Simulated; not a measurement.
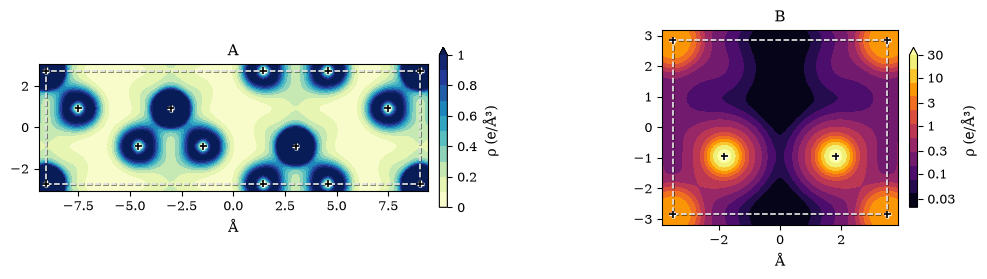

The valence charge density (pseudo) of 2 systems, each on a plane through atoms (crosses mark nuclei in the plane).

The calculation used DFT PBE+D3(BJ), scalar-relativistic, plane waves, PAW.

System 1: WS₂, the (110) plane of the conventional cell. Space group R3m.

```
W S
1.0
     3.15720    0.00000    0.00000
    -1.57860    2.73422    0.00000
     0.00000    0.00000   18.11792
W S
3 6
Direct
  0.66667 0.33333 0.33268
  0.33333 0.66667 0.66601
  0.00000 0.00000 0.99934
  0.66667 0.33333 0.08611
  0.33333 0.66667 0.41944
  0.00000 0.00000 0.75278
  0.33333 0.66667 0.24584
  0.00000 0.00000 0.57918
  0.66667 0.33333 0.91251
```

System 2: WSe₂, the (110) plane of the conventional cell. Space group P-6m2; a cell that goes back to a database of computed crystals (as listed there, or changed since), not necessarily the ambient phase.

```xyz
3
Lattice="3.2790 0.0000 0.0000 -1.6395 2.8397 0.0000 0.0000 0.0000 7.0056" Properties=species:S:1:pos:R:3 pbc="T T T"
W     0.0000    0.0000    0.0000
Se    0.0000    1.8931    1.6853
Se    0.0000    1.8931    5.3203
```

Match each panel to its system.

Panel A is system 1, WS₂: the plane holds W and S. W–S (2.41 Å): ρ is about 0.63 e/Å³ halfway. Panel B is system 2, WSe₂: the plane holds W and Se. W–Se (2.53 Å): ρ is about 0.55 e/Å³ halfway.

Time and hardware: one of the runs behind this, the PBE+D3(BJ) cell relaxation (3 atoms in its input), took 36 s of wall time on 2 threads of Intel Xeon Platinum 8259CL (Skylake/Cascade Lake), with a peak memory of 0.47 GiB. The command was `dft run input.yaml --threads 2 --pin off --max-ram 5120MiB --backend cpu --events-out ev --progress --plain --runs-dir out`. The host was shared, so the time is rough. The program was a development build.
